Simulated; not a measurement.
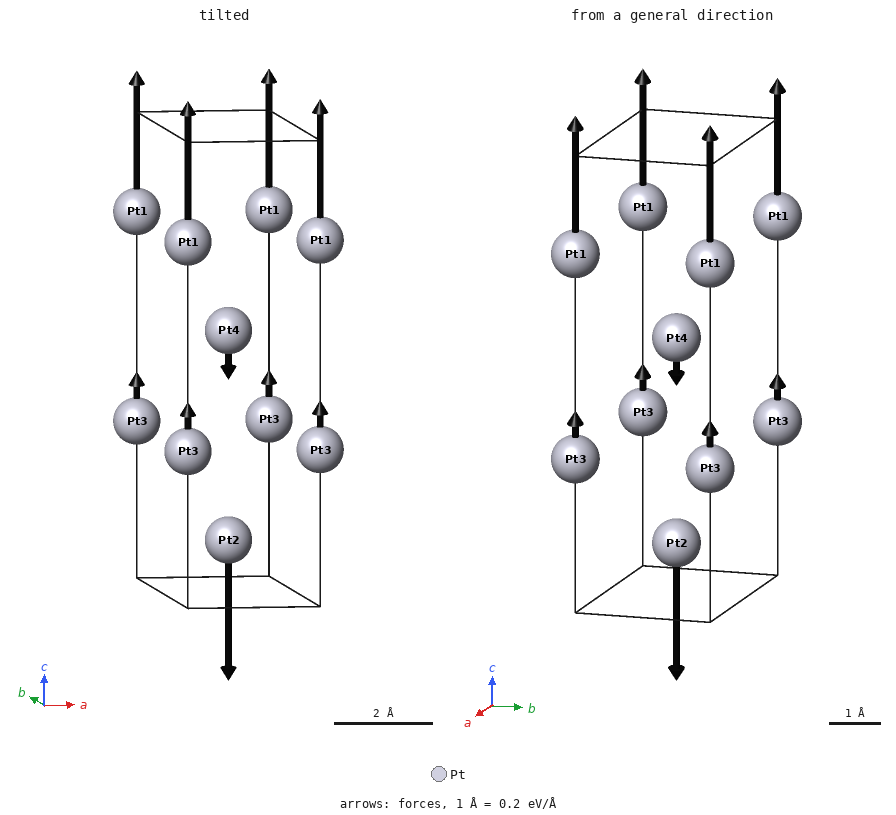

A spheres-only rendering, viewed slightly off an axis and from a general direction. Lines trace the edges of the simulation cell. The arrows are the computed forces on the atoms.

System: Pt. Results below were computed with DFT r2SCAN, scalar-relativistic, plane waves, PAW; the settings were a kinetic-energy cutoff of 500 eV, Brillouin-zone sampling on a 23×23×7 mesh, Gaussian smearing of 0.15 eV, no spin polarisation.

### Would an optimiser stop at this geometry?

No. The atoms still feel forces of up to about 0.51 eV/Å, far above a usual threshold of 0.01 to 0.03 eV/Å.

### Name the atom under the greatest force.

Pt1 and Pt2, about 0.51 eV/Å.

The cell started as a structure listed in the Materials Project. The crystal was then opened or pressed together across a cut. A calculation with the program used it as input.

Timing: the r2SCAN single point behind this (4 atoms in its input) took 30 s on 2 threads of AMD EPYC 9R45 (Zen 5), with a peak memory of 1.6 GiB. The host was shared, so the time is rough. The program was a development build.
